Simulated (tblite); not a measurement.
Run report: Al2HgS4, single-point calculation

System: Al2HgS4 (I-4, 7 atoms in the cell).
Method: GFN2-xTB tight binding on a periodic cluster of cells at the zone centre (tblite 0.8.0).

The structure derives from an entry of the Crystallography Open Database. The geometry comes from this level: r2SCAN (a point of a series of volumes). It belongs to a series of runs on one base structure; here: volume -12%.

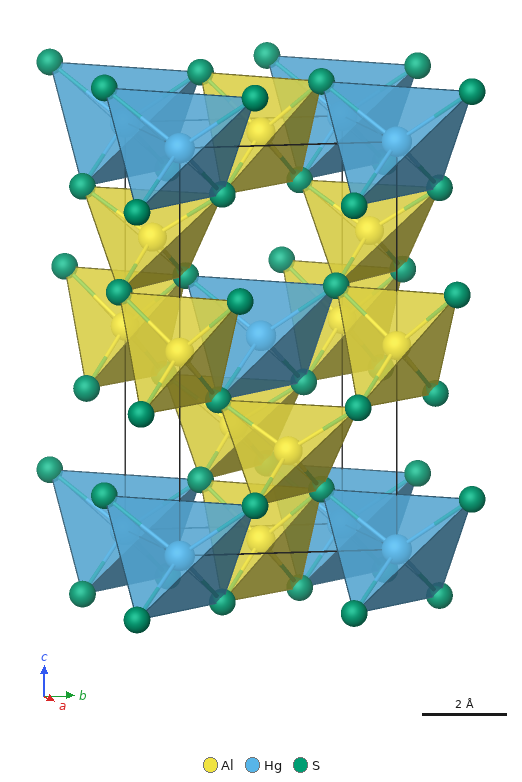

Fig. 1: The input geometry (polyhedral view of the cell 2 times as large as that of the calculation, set on its symmetry axes, seen slightly off an axis; polyhedra are completed across the faces of the cell). An atom can appear more than once, as a periodic image.

**Results in brief**

- outcome: converged
- space group (tolerance 0.01 Å): I-4 (82)
- electrons treated: 32
- total energy: −443.0304 eV
- band gap: 3.66 eV
- pressure: 11.54 GPa
- hardware: 1 thread of Intel Xeon (Granite Rapids), 192 GiB of memory available, shared host
- wall time: 4.9 s
- peak memory: 0.12 GiB

**Input file**
```python
import json
from ase import Atoms
from ase.build import make_supercell
from ase.units import Bohr, GPa, Hartree
from tblite.interface import Calculator

atoms = Atoms(['Al', 'Al', 'Hg', 'S', 'S', 'S', 'S'],
              cell=[[-2.67353258, 2.67353258, 4.90455441], [2.67353258, -2.67353258, 4.90455441], [2.67353258, 2.67353258, -4.90455441]],
              scaled_positions=[[0.5, 0.5, 0.0], [0.75, 0.25, 0.5], [0.0, 0.0, 0.0], [0.415186559, 0.402098258, 0.546838163], [0.597901742, 0.144739905, 1.013088302], [0.855260095, 0.868348397, 0.453161837], [0.131651603, 0.584813441, -0.013088302]],
              pbc=True)
cluster = make_supercell(atoms, [[0, 2, 2], [2, 0, 2], [1, 1, 0]])
calc = Calculator('GFN2-xTB', cluster.numbers, cluster.positions / Bohr, lattice=cluster.cell[:] / Bohr, periodic=cluster.pbc)
calc.set('temperature', 0.02 / Hartree)
calc.set('max-iter', 150)
res = calc.singlepoint()
levels = res.get('orbital-energies') * Hartree
nv = round(res.get('orbital-occupations').sum() / 2)
cells = len(cluster) // len(atoms)
out = {'energy_per_cell': res.get('energy') * Hartree / cells, 'homo': levels[nv - 1], 'lumo': levels[nv],
       'stress': (-res.get('virial') * Hartree / cluster.get_volume() / GPa).tolist(), 'charges': res.get('charges')[:len(atoms)].tolist(), 'electrons': 2 * nv / cells}
json.dump(out, open('results.json', 'w'))
for key, value in out.items():
    print(key, value)
```

Launch command:
```bash
python run.py
```

**Log**
```
------------------------------------------------------------
  cycle        total energy    energy error   density error
------------------------------------------------------------
      1     -126.2646610345  -1.2725481E+02   3.9045384E-01
      2     -129.8183548729  -3.5536938E+00   2.1415458E-01
      3     -130.0994707558  -2.8111588E-01   1.2984246E-01
      4     -130.1654467089  -6.5975953E-02   9.2755941E-02
      5     -130.2161551242  -5.0708415E-02   6.0611704E-02
      6     -130.2447897042  -2.8634580E-02   2.8510447E-02
      7     -130.2216000899   2.3189614E-02   2.4099791E-02
      8     -130.2458466638  -2.4246574E-02   8.5040834E-03
      9     -130.2466234442  -7.7678039E-04   6.4252043E-03
     10     -130.2482852656  -1.6618213E-03   2.6293489E-03
     11     -130.2485110521  -2.2578653E-04   7.5625875E-04
     12     -130.2485171326  -6.0805232E-06   3.7747734E-04
     13     -130.2485241940  -7.0613841E-06   7.7333224E-05
     14     -130.2485238551   3.3887042E-07   1.0012454E-04
     15     -130.2485242657  -4.1060500E-07   2.7464393E-05
     16     -130.2485242855  -1.9734216E-08   1.4465596E-05
------------------------------------------------------------

 total:                                   4.401 sec
energy_per_cell -443.03035917949876
homo -10.232781272910156
lumo -6.57167619819529
stress [[11.77757113108092, -2.7766320677414623e-07, 2.457069282558044e-06], [-2.7766320693510483e-07, 11.777571310394416, 3.8073419687958973e-06], [2.457069282829398e-06, 3.8073419684857778e-06, 11.060871491986665]]
charges [0.41784904231136855, 0.42369508583667326, 0.31852992320866075, -0.2900400819883559, -0.29003625243982, -0.2900403948544527, -0.29003366920713275]
electrons 32.0
```
